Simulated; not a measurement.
# Run report: W18BSe35, single-point calculation (part 1 of 3)

The run: single-point calculation of W18BSe35 (defect cell, 54 atoms in the cell). Method and program: DFT PBE, scalar-relativistic, plane waves, PAW, spin-polarised.

The structure derives from an entry of the Crystallography Open Database.

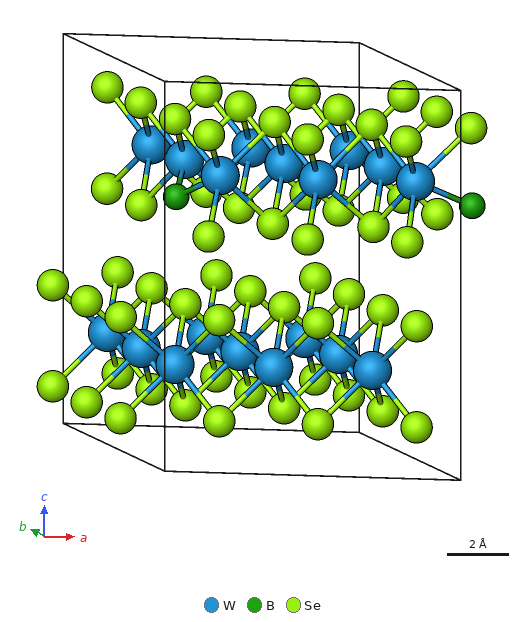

**Figure 1.** The structure as given in the input (ball-and-stick view of the cell of the calculation, seen slightly off an axis; bonded neighbours outside the cell are drawn too).

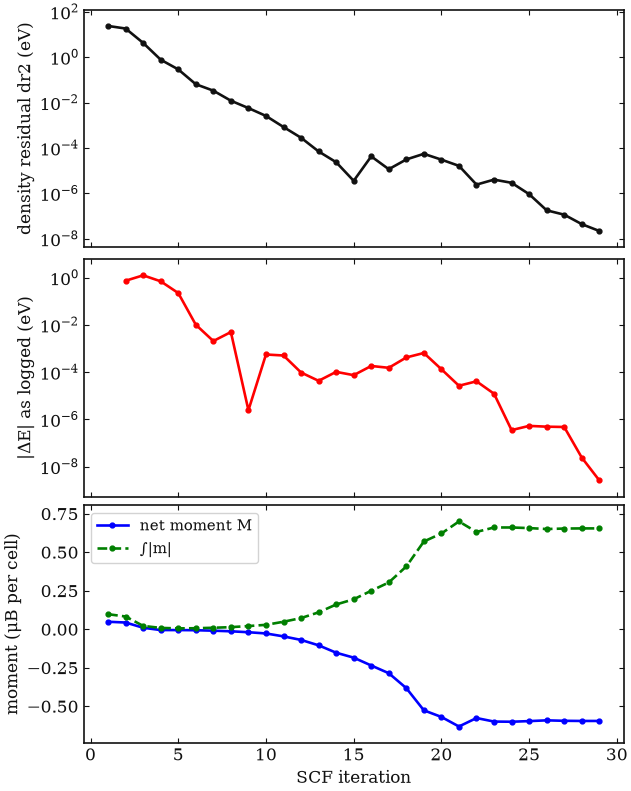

**Figure 2.** Convergence of the self-consistent field: density residual dr2, size of the energy change and magnetic moment against the SCF iteration. The residual falls unevenly and jumps up by a factor of two or more 2 times on the way down. The net moment goes from 0.0 to −0.6 μB per cell.

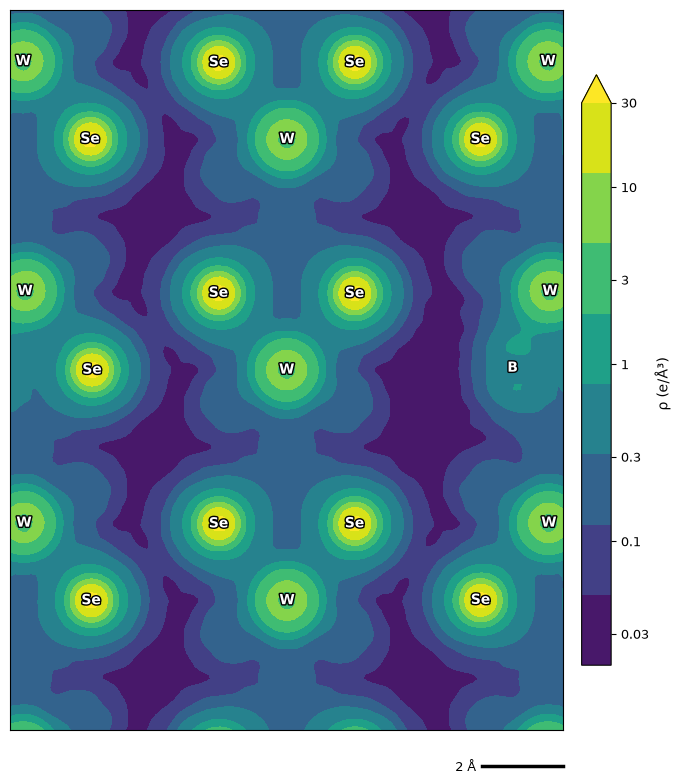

**Figure 3.** Valence pseudo-density on the (110) plane of the calculation cell. Atoms in the plane: W, B and Se. B–W (2.11 Å): the density is about 0.9 e/Å³ at the midpoint, with its minimum of 0.8 e/Å³ about 0.9 Å from B. W–Se (2.53 Å): ρ at the midpoint is about 0.58 e/Å³. W–Se (2.56 Å): ρ at the midpoint is about 0.55 e/Å³. The density dies away to nearly zero in the voids. In a PAW calculation such maps are meaningful between the atoms, not at the nuclei.

The input and output of the run follow.

Input file:
```yaml
crystal:
  lattice:
    - [9.87, 0.0, 0.0]
    - [-4.935, 8.547671, 0.0]
    - [0.0, 0.0, 12.97]
  atoms:
    - { symbol: W, position: [0.1112413333, 0.2226601628, 0.2489412382] }
    - { symbol: W, position: [0.1112407799, 0.5558003624, 0.2493648026] }
    - { symbol: W, position: [0.1112870877, 0.8893753202, 0.2494656752] }
    - { symbol: W, position: [0.4445406011, 0.2226223807, 0.2494599057] }
    - { symbol: W, position: [0.4446233297, 0.5558742793, 0.2494315715] }
    - { symbol: W, position: [0.444657549, 0.8892609526, 0.2495563814] }
    - { symbol: W, position: [0.7781131104, 0.2226577245, 0.249364304] }
    - { symbol: W, position: [0.7779086356, 0.5560049954, 0.2495736103] }
    - { symbol: W, position: [0.7780441799, 0.8892876607, 0.2494364428] }
    - { symbol: W, position: [0.2249914248, 0.1089845321, 0.7505187941], spin: 0.2 }
    - { symbol: W, position: [0.220997169, 0.448185841, 0.750036781], spin: 0.06 }
    - { symbol: W, position: [0.2205061999, 0.776928071, 0.747225865] }
    - { symbol: W, position: [0.5569929838, 0.1134093959, 0.7472424603] }
    - { symbol: W, position: [0.5554461326, 0.4438752429, 0.7478087369] }
    - { symbol: W, position: [0.5571615651, 0.7767590878, 0.7468347286] }
    - { symbol: W, position: [0.8858153405, 0.1128903156, 0.749998603], spin: 0.06 }
    - { symbol: W, position: [0.8900438117, 0.4439808671, 0.748391955] }
    - { symbol: W, position: [0.8900240813, 0.7784359022, 0.7477679703] }
    - { symbol: B, position: [0.1140822826, 0.2199765231, 0.6799797934], spin: 0.2 }
    - { symbol: Se, position: [0.110125065, 0.5521516705, 0.6175382298] }
    - { symbol: Se, position: [0.1112097322, 0.8925314657, 0.6179499287] }
    - { symbol: Se, position: [0.4414523418, 0.2227209627, 0.6179587309] }
    - { symbol: Se, position: [0.4400013375, 0.5509467673, 0.6186467298] }
    - { symbol: Se, position: [0.4448154403, 0.889141778, 0.6184247936] }
    - { symbol: Se, position: [0.7817578559, 0.2237635629, 0.6175717114] }
    - { symbol: Se, position: [0.7784182429, 0.5554619062, 0.6189548154] }
    - { symbol: Se, position: [0.7829780395, 0.893882695, 0.6186110505] }
    - { symbol: Se, position: [0.2224231961, 0.1114851999, 0.1196374548] }
    - { symbol: Se, position: [0.2224983316, 0.4449557704, 0.1195900921] }
    - { symbol: Se, position: [0.2224976292, 0.7782600513, 0.1198884426] }
    - { symbol: Se, position: [0.5556550987, 0.1114070272, 0.1198834966] }
    - { symbol: Se, position: [0.5558364012, 0.444888645, 0.1198789528] }
    - { symbol: Se, position: [0.5557431296, 0.7781762103, 0.1198338633] }
    - { symbol: Se, position: [0.8889587091, 0.111400447, 0.1195838275] }
    - { symbol: Se, position: [0.8889397293, 0.4449688505, 0.1198639785] }
    - { symbol: Se, position: [0.8890309744, 0.7780757049, 0.1198776261] }
    - { symbol: Se, position: [0.1112070529, 0.222705187, 0.8788001498] }
    - { symbol: Se, position: [0.1103814393, 0.5582292522, 0.8795368735] }
    - { symbol: Se, position: [0.1101266556, 0.8858726068, 0.8788844704] }
    - { symbol: Se, position: [0.448150984, 0.2238094698, 0.8789173073] }
    - { symbol: Se, position: [0.4461000739, 0.5571988608, 0.8777200647] }
    - { symbol: Se, position: [0.4449878268, 0.8889665944, 0.8750509858] }
    - { symbol: Se, position: [0.7757970899, 0.2234855775, 0.8794855706] }
    - { symbol: Se, position: [0.7779719904, 0.5559969024, 0.8770071938] }
    - { symbol: Se, position: [0.7767935681, 0.8878100268, 0.8776839637] }
    - { symbol: Se, position: [0.2220121114, 0.1119072448, 0.379064591] }
    - { symbol: Se, position: [0.2220538941, 0.4441689213, 0.3790200051] }
    - { symbol: Se, position: [0.2222839396, 0.7780517735, 0.3789763204] }
    - { symbol: Se, position: [0.5558566139, 0.1116238887, 0.3789741606] }
    - { symbol: Se, position: [0.5555782126, 0.4447879618, 0.3791032903] }
    - { symbol: Se, position: [0.5558488931, 0.7780590543, 0.379058697] }
    - { symbol: Se, position: [0.8897440103, 0.1118515314, 0.3790279264] }
    - { symbol: Se, position: [0.8891236487, 0.4447844715, 0.378931361] }
    - { symbol: Se, position: [0.8891260197, 0.7783258802, 0.3791143107] }
magnetization:
  spin_polarized: true
basis:
  ecutwfc: 420
  fft_grid_basis: typed
kpoints:
  mp_grid: { grid: [3, 3, 1] }
hamiltonian:
  xc: pbe
  pseudopotentials: { kind: paw }
scf:
  occupations: { method: gaussian, width: 0.05 }
output:
  forces: true
  stress: false
  eigenvalues: true
  bader: true
  write_density: true
  volumetric_format: npy
  populations: true
```

Run as:
```bash
dft run input.yaml --threads 8 --pin off --max-ram 16384MiB --backend cpu --events-out ev --progress --plain --runs-dir out
```

The program's output:
```
Engine: dft, x86_64-unknown-linux-gnu
Pseudopotentials: kind: paw
Pseudopotential: W, paw, valence charge 14, recommended cutoff 420 eV (normal), W.paw
Pseudopotential: B, paw, valence charge 3, recommended cutoff 420 eV (normal), B.paw
Pseudopotential: Se, paw, valence charge 16, recommended cutoff 420 eV (normal), Se.paw
Functional definition: PBE
  parameter kappa = 0.804
  parameter beta = 0.06672455060314922
  exchange = pbe_x(kappa = kappa, mu = beta*pi^2/3)
  correlation = pbe_c(beta = beta)
Crystal: 54 atoms, lattice volume = 1094.221 Å³
Basis set: ecut = 420 eV, 21415 PW (Γ), exchange–correlation on 144×144×180 points (8 copies of the dense FFT grid, shifted against one another)
Bands: 490, of which v1, the nominal top of the filled ones, is band 408 counted from 1 (407 counted from 0)
Symmetry: 1 space group operations
Space group: P1 (ITA 1), of the structure as read, at distance tolerance 1.0e-4 Å
Magnetic group: BNS 1.1 (UNI 1), of the structure as read, at distance tolerance 1.0e-4 Å
k-points: 5 of 9 (time reversal used)
Non-local potential: W, projectors of the file, l = 0: 3, l = 1: 2, l = 2: 2, l = 3: 1
Non-local potential: B, projectors of the file, l = 0: 2, l = 1: 2, l = 2: 1
Non-local potential: Se, projectors of the file, l = 0: 2, l = 1: 2, l = 2: 3, l = 3: 1
PAW form: soft (Blöchl's): semilocal exchange-correlation on the pseudo side does not see the compensation charge
PAW one-centre angular grid: W, 590 points (default); XC on 64 Gauss nodes
PAW one-centre angular grid: B, 110 points (default); XC on 64 Gauss nodes
PAW one-centre angular grid: Se, 590 points (default); XC on 64 Gauss nodes
Starting moments: Σ|m| = 0.52 μB on 4 of 54 sites
Initial wavefunctions: pseudopotential atomic-orbital guess
Functional: x = pbe(κ = 0.804, μ = 0.2195149727645171), c = pbe(β = 0.06672455060314922)
iter 1 solved again at ethr=2.90e-3 eV; its pass at ethr=3.10e-3 eV (dr2=2.36e1 eV) is discarded
```

The run behind this (54 atoms in its input) took 6.9 min of wall time on 8 threads of Intel Xeon Platinum 8488C (Sapphire Rapids), with a peak memory of 10 GiB. The host was shared with other jobs. The program was a development build.
